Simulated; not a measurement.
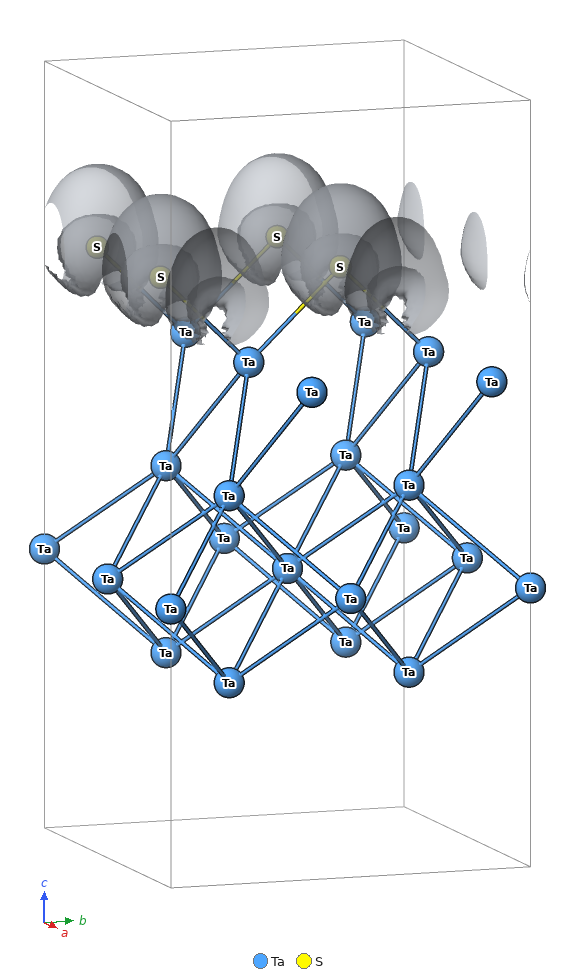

Ta₄S (slab). Isosurface of the electron localisation function at 0.8 (grey), seen slightly off an axis. Core shells and regions of very low density are left out. Sticks mark near contacts.

A point of a scan over the structure, not its minimum; not relaxed (largest force 1.7 eV/Å); PAW files of the earlier set (soft_1).

Theory: DFT LDA, scalar-relativistic, plane waves, PAW.

Core electrons are frozen (PAW), and the valence fields are smoothed inside the atomic spheres.

Input file:

```
crystal:
  lattice:
    - [3.2528501163, 0.0, 0.0]
    - [0.0, 3.2528501163, 0.0]
    - [0.0, 0.0, 20.2133955625]
  atoms:
    - { symbol: Ta, position: [0.5, 0.5, 0.1978885728] }
    - { symbol: Ta, position: [0.0, 0.0, 0.2783513062] }
    - { symbol: Ta, position: [0.5, 0.5, 0.3580225063] }
    - { symbol: Ta, position: [0.0, 0.0, 0.4310703531] }
    - { symbol: S, position: [0.125, 0.25, 0.5376399198] }
basis:
  ecutwfc: 420
kpoints:
  mp_grid: { grid: [8, 8, 1] }
hamiltonian:
  xc: lda
  pseudopotentials: { kind: paw, paw: { folder: soft_1 } }
scf:
  occupations: { method: gaussian, width: 0.1 }
output:
  forces: true
  eigenvalues: true
  write_density: true
  write_potential: true
  elf: true
  volumetric_format: npy
relax:
  adjacent_minimum: "off"
  f_tol: 0.025
  max_steps: 30
  constraints: [{ sites: [0, 1, 2] }, { sites: [4], fix: xy }]
efield:
  axis: 3
  dipole_correction: true
  ramp_width: 0.04
```

Launched as:

```sh
dft run input.yaml --threads 1 --pin off --max-ram 3072MiB --backend cpu --events-out ev --progress --plain --runs-dir out
```

The fields are those of the run's last geometry, not of the input's.

Identify the bonds, lone pairs and shells in this picture.

The ELF exceeds this value in one region wrapped around S (its valence shell), counted in one cell of 5 atoms. Counts are for one cell; the picture repeats the cell along the surface.

Values along some short contacts:
Ta–S (2.26 Å): the ELF peaks at about 0.85 in the valence shell of S, 0.8 Å from its nucleus, and is about 0.45 at the midpoint. Ta–Ta (2.72 Å): the ELF is about 0.40 at the midpoint.

Does the calculation make it a metal, or give it a gap?

It is gapless in this calculation (a metal or semimetal).

Run time: the LDA relaxation behind this (5 atoms in its input) took 2.5 min of wall time on one thread of Intel Xeon 6975P-C (Granite Rapids), with a peak memory of 0.55 GiB. The host was shared, and the program was a development build.
